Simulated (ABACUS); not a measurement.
## A series of single points on Al2Ru

System: Al2Ru (I4/mmm, 3 atoms in the cell).
Method: Kohn-Sham DFT of a periodic cell, PBE, PseudoDojo NC SR 0.4.1 PBE standard, no spin polarisation (ABACUS 3.10.1).

The 7 runs differ only in the geometry, by an even scaling of the cell at fixed fractional positions. The structure derives from a Materials Project entry.

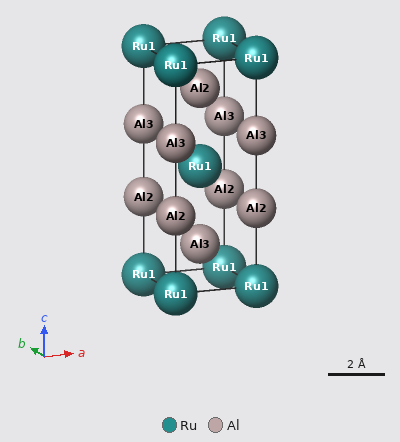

Figure 1. The structure of run 4 (spheres-only view of the cell 2 times as large as that of the calculation, set on its symmetry axes, seen slightly off an axis; atoms are numbered from 1 in the order of the input).

**Input file of run 4**
```
INPUT_PARAMETERS
suffix              Al2Ru
calculation         scf
basis_type          pw
pseudo_dir          ./
symmetry            1
dft_functional      pbe
ecutwfc             84
pseudo_rcut         10
nspin               1
nbands              15
ks_solver           dav
smearing_method     fd
smearing_sigma      0.00367493
scf_thr             1e-08
scf_nmax            100
mixing_type         broyden
mixing_beta         0.7
cal_force           1
cal_stress          1
kpar                4
```

**File STRU of run 4**
```
ATOMIC_SPECIES
Ru 101.0700 Ru.upf
Al 26.9815 Al.upf

LATTICE_CONSTANT
1.8897261246

LATTICE_VECTORS
-1.5604216200 1.5604216200 4.2218055900
1.5604216200 -1.5604216200 4.2218055900
1.5604216200 1.5604216200 -4.2218055900

ATOMIC_POSITIONS
Direct

Ru
0.0
1
0.0000000000 0.0000000000 0.0000000000 1 1 1

Al
0.0
2
0.3407978100 0.3407978100 0.0000000000 1 1 1
0.6592021900 0.6592021900 0.0000000000 1 1 1
```

**File KPT of run 4**
```
K_POINTS
0
Gamma
12 12 12 0 0 0
```

Command:
```bash
OMP_NUM_THREADS=1 mpirun -np 4 abacus > log
```

Lattice vectors (Å) and fractional positions of run 4:
```
  -1.560422    1.560422    4.221806
   1.560422   -1.560422    4.221806
   1.560422    1.560422   -4.221806
Ru  0.000000  0.000000  0.000000
Al  0.340798  0.340798 -0.000000
Al  0.659202  0.659202  0.000000
```

Run 6 differs from it as follows:
```diff
--1.5604216200 1.5604216200 4.2218055900
-1.5604216200 -1.5604216200 4.2218055900
-1.5604216200 1.5604216200 -4.2218055900
+-1.5809558382 1.5809558382 4.2773620346
+1.5809558382 -1.5809558382 4.2773620346
+1.5809558382 1.5809558382 -4.2773620346
```

**Results, with one run withheld**

```tsv
run	volume per atom (Å³)	free energy per atom, from the lowest run given (meV)	pressure (GPa)
1	12.884	55.50	17.10
2	13.158	30.47	12.20
3	13.432	13.39	7.79
4	13.706	3.47	3.82
5	13.980	0.00	0.25
6	14.255	?	?
7	14.529	9.88	−5.86
```

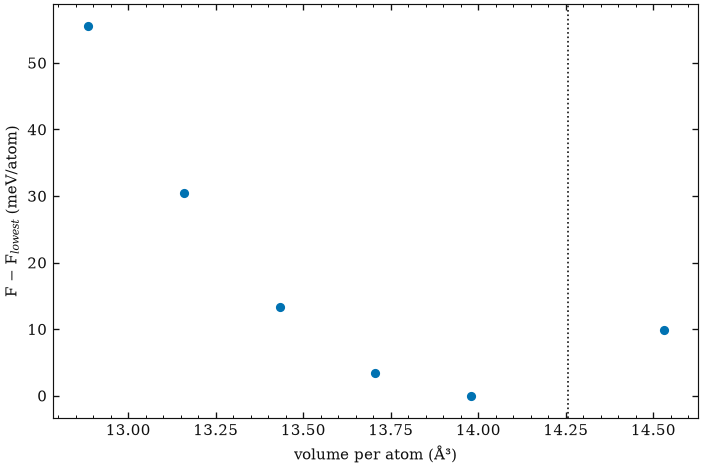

Figure 2. Free energy per atom of the runs given; the dotted line marks run 6.

What should run 6 give?

A cubic polynomial in V^(−2/3) (the Birch–Murnaghan form), fitted to the 6 runs given, misses them by under 0.01 meV per atom. With x = V^(−2/3) − 0.17554 Å⁻², it reads F = 6.6178 + 3902.6 x + 5.7534e+05 x² + 6.1238e+05 x³ (meV per atom). At run 6 it gives 2.33 meV per atom, and the run itself gives 2.33. The slope of the fit gives a pressure −dF/dV of −2.94 GPa there, and the run prints −2.96 GPa. The fit has its minimum at 14.003 Å³ per atom, where V d²F/dV² gives 171 GPa. Cell shape and fractional positions are held, so this is the stiffness under even scaling; the relaxed bulk modulus wasn't computed.

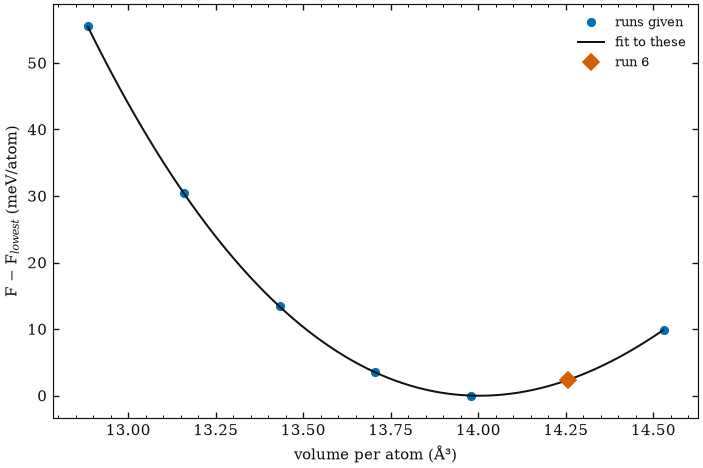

Figure 3. The fit and the withheld run.

**Some lines of the output (run 6)**
```
[...]
 E_Fermi        1.0314602787         14.0337370507
 E_Fermi        0.9049174651         12.3120337451
 E_Fermi        1.0023479437         13.6376434133
 E_Fermi        0.9923463574         13.5015648495
 E_Fermi        0.9901611163         13.4718331197
 E_Fermi        0.9909458830         13.4825104180
 E_Fermi        0.9909203650         13.4821632286
 E_Fermi        0.9909442373         13.4824880282
 E_KS(sigma->0) -211.5795066159      -2878.6868700055
 E_Fermi        0.9909259480         13.4822391891
 final etot is -2878.6880231 eV
 EFERMI = 13.482239189 eV
 TOTAL-PRESSURE: -29.636524 KBAR
 !FINAL_ETOT_IS -2878.6880231011978140 eV
```

Timing: 7 timed runs behind this (PBE equation of state; inputs of 3 atoms) took 52 to 54 s of wall time each (median 52 s), on 4 MPI ranks of AMD EPYC 9R14 (Zen 4). The hosts were shared with other jobs, which can slow a run.
